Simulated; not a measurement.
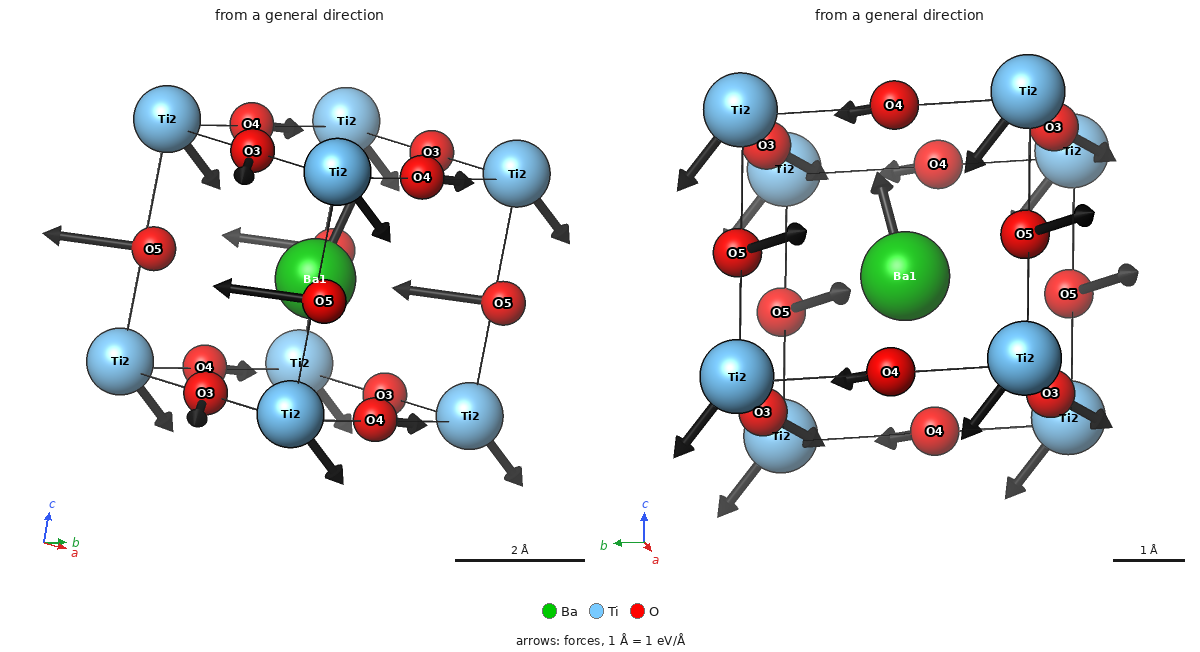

Spheres-only drawing of the structure, looking from two general directions. Lines trace the edges of the simulation cell. The arrows are the computed forces on the atoms.

System: BaTiO3. The calculation used an electronic-structure code, DFT r2SCAN, scalar-relativistic, plane waves, PAW, with a 500 eV plane-wave basis, k-points on an 8×8×8 grid, Gaussian smearing of 0.05 eV, no spin polarisation.

> Are the forces small enough to call this converged?

No. The atoms still feel forces of up to about 1.4 eV/Å, far above a usual threshold of 0.01 to 0.03 eV/Å.

> Which atom feels the largest force?

O5, about 1.4 eV/Å.

> What is the mean force per element?

Mean magnitudes: about Ba 1.1 eV/Å, Ti 1 eV/Å, O 0.94 eV/Å.

The initial geometry was a structure as deposited in the Crystallography Open Database. The cell was then strained or its atoms displaced on purpose. It was run through an electronic-structure code as a DFT input.

Cost: the r2SCAN single point behind this (5 atoms in its input) took 1.9 min of wall time on one thread of AMD EPYC (Zen 3), with a peak memory of 0.76 GiB. The host was shared, and the program was a development build.
